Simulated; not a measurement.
# BaFeO3 (Pm-3m): notebook

Runs on BaFeO3. Level: PBEsol. Tasks: single point.

Program: an electronic-structure code. These are calculated values, not measurements. Logs are shortened: lines on timing, memory, paths and dates and some standing lists are left out, and cuts for length are marked.

### 1 Starting point

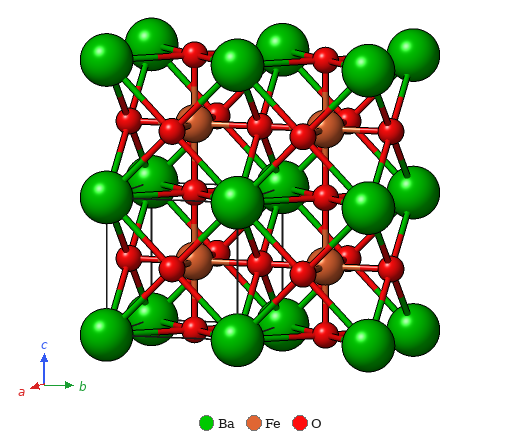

The structure, seen slightly off an axis (barium green, iron orange, oxygen red).

### 2 Single point, PBEsol, collinear spin, ferromagnetic start

Input file input.yaml:

```yaml
crystal:
  lattice:
    - [4.02, 0.0, 0.0]
    - [0.0, 4.02, 0.0]
    - [0.0, 0.0, 4.02]
  atoms:
    - { symbol: Ba, position: [0.0, 0.0, 0.0] }
    - { symbol: Fe, position: [0.5, 0.5, 0.5], spin: 1.5 }
    - { symbol: O, position: [0.5, 0.0, 0.5] }
    - { symbol: O, position: [0.0, 0.5, 0.5] }
    - { symbol: O, position: [0.5, 0.5, 0.0] }
hamiltonian:
  xc: pbesol
  pseudopotentials: { kind: paw }
magnetization:
  spin_polarized: true
  initial_magnetization: 1.5
  spin_locking: { lock_magnetization: hard }
kpoints:
  mp_grid: { grid: [6, 6, 6] }
scf:
  occupations: { method: fermi_dirac, width: 0.05 }
  lower_state_search: "off"
output:
  forces: true
  stress: true
  eigenvalues: true
```

Potentials or basis: built-in PAW.

Launch:

```sh
> dft run input.yaml --threads 2 --pin off --max-ram 5632MiB --backend cpu --events-out ev --progress --plain --runs-dir out
```

Standard output:

```text
Warning: output.stress: scf.convergence.dr2_threshold = 1e-7 eV (the SCF's general default) is looser than the 5e-10 eV advised for a printed stress (1e-10 eV for each atom of the cell: 5). What an SCF threshold leaves in a stress goes as its square root, and in the free energy as the threshold itself, and one threshold admits the most on a small cell: of the crystals measured, under no hybrid functional and no lock of the moments, on runs that ended without the residual-converged pass, on stresses that held no estimate of that error, the worst erred by over 100 MPa in a component at 1e-7 eV an atom and by under 5 at 1e-10. Set scf.convergence.dr2_threshold to 5e-10 eV or tighter. The threshold is an SCF's pass mark: one that does not reach it within its budget of iterations ends unconverged, or closes short of it on a stop that the run arms, and scf.convergence.dr2_threshold's page says what that costs each kind of run
Warning: RAYON_NUM_THREADS=2 ignored (pool sized by the plan → 2); use --threads N
Engine: dft, x86_64-unknown-linux-gnu
Pseudopotentials: kind: paw
Pseudopotential: Ba, paw, valence charge 10, recommended cutoff 420 eV (normal), Ba.paw
Pseudopotential: Fe, paw, valence charge 16, recommended cutoff 420 eV (normal), Fe.paw
Pseudopotential: O, paw, valence charge 6, recommended cutoff 420 eV (normal), O.paw
Functional definition: PBEsol
  exchange = pbesol_x
  correlation = pbesol_c
Crystal: 5 atoms, lattice volume = 64.965 Å³
Basis set: ecut = 420 eV, 1309 PW (Γ), exchange–correlation on 54×54×54 points (8 copies of the dense FFT grid, shifted against one another)
Bands: 28, of which v1, the nominal top of the filled ones, is band 22 counted from 1 (21 counted from 0)
Symmetry: 48 space group operations
Space group: Pm-3m (ITA 221), of the structure as read, at distance tolerance 4.0e-5 Å
Magnetic group: BNS 221.92 (UNI 1594), of the structure as read, at distance tolerance 4.0e-5 Å
k-points: 20 of 216
Non-local potential: Ba, projectors of the file, l = 0: 3, l = 1: 2, l = 2: 2, l = 3: 2
Non-local potential: Fe, projectors of the file, l = 0: 3, l = 1: 2, l = 2: 3, l = 3: 1
Non-local potential: O, projectors of the file, l = 0: 2, l = 1: 2, l = 2: 1
PAW form: soft (Blöchl's): semilocal exchange-correlation on the pseudo side does not see the compensation charge
PAW frozen core: Ba, regenerated for the run's functional, and the local potential with it (the file was generated under x = pbe(κ = 0.804, μ = 0.2195149727645171), c = pbe(β = 0.06672455060314922))
PAW frozen core: Fe, regenerated for the run's functional, and the local potential with it (the file was generated under x = pbe(κ = 0.804, μ = 0.2195149727645171), c = pbe(β = 0.06672455060314922))
PAW frozen core: O, regenerated for the run's functional, and the local potential with it (the file was generated under x = pbe(κ = 0.804, μ = 0.2195149727645171), c = pbe(β = 0.06672455060314922))
PAW one-centre angular grid: Ba, 194 points (default); XC on 64 Gauss nodes
PAW one-centre angular grid: Fe, 590 points (default); XC on 64 Gauss nodes
PAW one-centre angular grid: O, 110 points (default); XC on 64 Gauss nodes
Initial density: superposition of atomic densities (chi_scale 0.1, normalization cell, long waves kept (reshape's long-wave potential 0.00 eV rms))
Starting moments: Σ|m| = 1.5 μB on 1 of 5 sites
Initial wavefunctions: pseudopotential atomic-orbital guess
Functional: x = pbesol(κ = 0.804, μ = 0.12345679012345678), c = pbesol(β = 0.046)
SCF iter   1: F=—  HF=-11997.158100 eV  |F-HF|=—  |Δ(HF+E_count)|=         —  Δρ=9.15e-2 (↑9.15e-2 ↓8.25e-2)  dr2=1.81e1  dr2_m=3.76e-2  M=1.500 μB ∫|m|=1.643 μB  β_m=0.30  ethr=3.10e-3  ⟨swp⟩=8.5  Hψ=5782  notcnv=0
[... 16 lines left out ...]
SCF converged after 13 iterations
Stability checked in part: among states of this total moment the steps that led to this state did not find it unstable. No probe was made; neither looks for a lower state of another moment (fixed_total_moment; see scf.lower_state_search)
Magnetization: 1.5000 μB (22.7500 up, 21.2500 down)
Absolute magnetization: 1.7256 μB (∫|ρ↑−ρ↓|, with the PAW one-centre terms)
Spin contamination: 0.0868 ħ² per cell (⟨S²⟩ above its minimum at these occupations)
Per-site moments (μB) at R_I (Å): [(-0.0005199769596104172, 1.1725598199025924), (1.4031522455963474, 0.8291249999999999), (-0.00590762516034734, 0.8291249999999999), (-0.0059076251603469914, 0.8291249999999999), (-0.0059076251603472196, 0.8291249999999999)]
Free energy (F): -11995.323523 eV
Harris-Foulkes:  -11995.323523 eV  (|F-HF|=6.91e-8)
Internal energy: -11995.253067 eV  (E = F + TS)
E sigma→0 (E₀):  -11995.288295 eV
Entropy (-TS):   -0.070456 eV (-14.091 meV/atom)
Fermi energy:    10.047174 (↑ 9.638895, ↓ 10.455452) eV
--- Per-component energies (eV) ---
  E_band       = -324.712445
  E_kinetic    = 1028.823951
  E_local      = -4225.358889  (includes V_loc(G=0)·N_el)
  E_nonlocal   = 421.163650
  E_hartree    = 1722.995953
  E_xc         = -499.979770
  E_vxc        = -564.149990  (∫ρ·V_xc dr)
  E_paw        = -6925.969101  (= ΣΔE_a)
  E_vpaw       = -431.175357  (= ΣTr[D̂ρ^β])
  E_aug_tail   = 0.007656  (compensation charges beyond the density's cutoff)
  E_ewald      = -3517.373015
  E_core_change = 0.436499  (= ΣΔE_core)
  E_smearing   = -0.070456  (= −TS)
  E_closure    = -0.000000  (closes the sum)
  Σ components = -11995.323523   (vs F -11995.323523, Δ=0.00e0)
--- Forces (eV/Å), atoms counted from 1 ---
  atom   1  Ba    -0.00000000     0.00000000    -0.00000000
  atom   2  Fe     0.00000000    -0.00000000    -0.00000000
  atom   3  O     -0.00000000    -0.00000000    -0.00000000
  atom   4  O      0.00000000    -0.00000000     0.00000000
  atom   5  O      0.00000000    -0.00000000    -0.00000000
  max |Σ_I F_I| component: 1.13e-28 eV/Å
--- Stress (GPa, compression-positive) ---
      -17.035675       0.000000       0.000000
        0.000000     -17.035675       0.000000
        0.000000       0.000000     -17.035675
  P = ⅓ Tr σ = -17.0357 GPa (-170.357 kbar)
--- Band table (eV; the first three rows and the last of 40) ---
  k-point 0 ↑: bands = ["-78.3174", "-44.4505", "-44.4505", "-44.4505", "-15.0407", "-7.5786", "-6.5620", "-6.5620", "-0.2269", "-0.2269", "-0.2269", "6.4118", "6.4118", "6.4118", "7.8516", "7.8516", "7.8516", "8.3521", "8.3521", "8.3521", "8.8228", "8.8228", "9.2536", "9.2536", "9.2536", "14.6900", "14.6900", "16.1307"]
  k-point 1 ↑: bands = ["-78.3174", "-44.4508", "-44.4505", "-44.4505", "-15.0132", "-7.5844", "-6.6191", "-6.5542", "-0.1787", "-0.1787", "-0.1217", "5.8556", "6.3558", "6.3558", "7.4278", "7.4278", "7.8577", "8.1517", "8.3576", "8.6208", "8.6208", "8.8238", "9.3097", "9.3097", "9.8791", "15.1425", "15.1892", "16.7697"]
  k-point 2 ↑: bands = ["-78.3174", "-44.4513", "-44.4504", "-44.4504", "-14.9569", "-7.6357", "-6.6824", "-6.5387", "-0.0776", "-0.0776", "0.0805", "5.0368", "6.1984", "6.1984", "7.0072", "7.0072", "7.7534", "7.7996", "7.8700", "8.6291", "8.6291", "8.8249", "9.5887", "9.5887", "10.5671", "16.0859", "16.3570", "17.9124"]
  k-point 19 ↓: bands = ["-76.5884", "-42.7640", "-42.7640", "-42.7640", "-14.7815", "-6.7531", "-6.7531", "-6.7531", "-0.8800", "-0.8800", "-0.8800", "3.8378", "5.4713", "5.4713", "7.0325", "7.0325", "7.0325", "9.4365", "9.4365", "9.4365", "11.0777", "11.0777", "11.0777", "13.5531", "13.5531", "16.2598", "16.2598", "16.2598"]
```

Wall time 1.3 s (2 threads of AMD EPYC 9R45 (Zen 5), shared host); peak memory 0.44 GiB.

What came out:

* Free energy: -11995.3235 eV
* Pressure: -17.0 GPa
* Net moment: 1.50 μB per cell
* Absolute moment: 1.73 μB per cell
* Site moments: Ba -0.00; Fe +1.40; O -0.01 μB

Caveat: the pressure holds a Pulay correction of +0.6 GPa for the finite cutoff; the total moment is fixed, so each spin has its own Fermi level; a cell with one magnetic atom can't hold antiferromagnetic order, which such compounds often take; the thresholds are loose for stress. Spin-orbit coupling is left out, which matters for the levels of Ba.

### 3 Single point, PBEsol, collinear spin, ferromagnetic start

Changes to input.yaml since step 2:

```diff
@@ -7,3 +7,3 @@
     - { symbol: Ba, position: [0.0, 0.0, 0.0] }
-    - { symbol: Fe, position: [0.5, 0.5, 0.5], spin: 1.5 }
+    - { symbol: Fe, position: [0.5, 0.5, 0.5], spin: 2.2 }
     - { symbol: O, position: [0.5, 0.0, 0.5] }
@@ -16,3 +16,3 @@
   spin_polarized: true
-  initial_magnetization: 1.5
+  initial_magnetization: 2.2
   spin_locking: { lock_magnetization: hard }
```

Potentials or basis: built-in PAW.

Launch:

```sh
> dft run input.yaml --threads 2 --pin off --max-ram 5632MiB --backend cpu --events-out ev --progress --plain --runs-dir out
```

Standard output:

```text
Warning: output.stress: scf.convergence.dr2_threshold = 1e-7 eV (the SCF's general default) is looser than the 5e-10 eV advised for a printed stress (1e-10 eV for each atom of the cell: 5). What an SCF threshold leaves in a stress goes as its square root, and in the free energy as the threshold itself, and one threshold admits the most on a small cell: of the crystals measured, under no hybrid functional and no lock of the moments, on runs that ended without the residual-converged pass, on stresses that held no estimate of that error, the worst erred by over 100 MPa in a component at 1e-7 eV an atom and by under 5 at 1e-10. Set scf.convergence.dr2_threshold to 5e-10 eV or tighter. The threshold is an SCF's pass mark: one that does not reach it within its budget of iterations ends unconverged, or closes short of it on a stop that the run arms, and scf.convergence.dr2_threshold's page says what that costs each kind of run
Warning: RAYON_NUM_THREADS=2 ignored (pool sized by the plan → 2); use --threads N
[... 8 set-up lines as earlier in the session ...]
Crystal: 5 atoms, lattice volume = 64.965 Å³
[... 59 lines left out ...]
  E_ewald      = -3517.373015
  E_core_change = 0.436499  (= ΣΔE_core)
  E_smearing   = -0.038572  (= −TS)
  E_closure    = 0.000000  (closes the sum)
  Σ components = -11995.653822   (vs F -11995.653822, Δ=0.00e0)
--- Forces (eV/Å), atoms counted from 1 ---
  atom   1  Ba    -0.00000000     0.00000000     0.00000000
  atom   2  Fe     0.00000000    -0.00000000    -0.00000000
  atom   3  O     -0.00000000    -0.00000000    -0.00000000
  atom   4  O      0.00000000     0.00000000    -0.00000000
  atom   5  O     -0.00000000    -0.00000000     0.00000000
  max |Σ_I F_I| component: 1.09e-28 eV/Å
--- Stress (GPa, compression-positive) ---
      -16.151512       0.000000       0.000000
        0.000000     -16.151512       0.000000
        0.000000       0.000000     -16.151512
  P = ⅓ Tr σ = -16.1515 GPa (-161.515 kbar)
--- Band table (eV; the first three rows and the last of 40) ---
  k-point 0 ↑: bands = ["-78.7721", "-44.8965", "-44.8965", "-44.8965", "-15.0018", "-7.5957", "-6.5818", "-6.5818", "-0.1941", "-0.1941", "-0.1941", "6.3940", "6.3940", "6.3940", "7.4341", "7.4341", "7.4341", "8.3329", "8.3329", "8.3329", "8.4656", "8.4656", "9.2403", "9.2403", "9.2403", "14.7103", "14.7103", "16.0871", "17.7722"]
  k-point 1 ↑: bands = ["-78.7721", "-44.8967", "-44.8964", "-44.8964", "-14.9740", "-7.6013", "-6.6378", "-6.5741", "-0.1456", "-0.1456", "-0.0893", "5.7780", "6.3355", "6.3355", "7.1312", "7.1312", "7.4395", "8.1340", "8.2453", "8.4669", "8.5242", "8.5242", "9.2515", "9.2515", "9.6762", "15.1609", "15.2098", "16.7260", "17.8214"]
  k-point 2 ↑: bands = ["-78.7721", "-44.8972", "-44.8964", "-44.8964", "-14.9172", "-7.6523", "-6.6988", "-6.5586", "-0.0440", "-0.0440", "0.1128", "4.9150", "6.1783", "6.1783", "6.7544", "6.7544", "7.4503", "7.7201", "7.7847", "8.4678", "8.5908", "8.5908", "9.4204", "9.4204", "10.3215", "16.1011", "16.3768", "17.9310", "18.3160"]
  k-point 19 ↓: bands = ["-76.3529", "-42.5365", "-42.5365", "-42.5365", "-14.7376", "-6.7189", "-6.7189", "-6.7189", "-0.8401", "-0.8401", "-0.8401", "3.8258", "5.5063", "5.5063", "7.1207", "7.1207", "7.1207", "9.5007", "9.5007", "9.5007", "11.2789", "11.2789", "11.2789", "13.6616", "13.6616", "16.2826", "16.2826", "16.2826", "20.0165"]
```

Run time: 1.1 s. Hardware: 2 threads of AMD EPYC 9R45 (Zen 5), shared host; peak memory 0.44 GiB.

What came out:

```yaml
Free_energy: -11995.6538 eV
Pressure: -16.2 GPa
Net_moment: 2.20 μB per cell
Absolute_moment: 2.46 μB per cell
Site_moments: Ba +0.00; Fe +1.96; O +0.02 μB
```

Caveat: the pressure holds a Pulay correction of +0.6 GPa for the finite cutoff; the total moment is fixed, so each spin has its own Fermi level; a cell with one magnetic atom can't hold antiferromagnetic order, which such compounds often take; the thresholds are loose for stress. The run has no spin-orbit coupling, so splittings on Ba are missing.

[end of part 1 of 2]
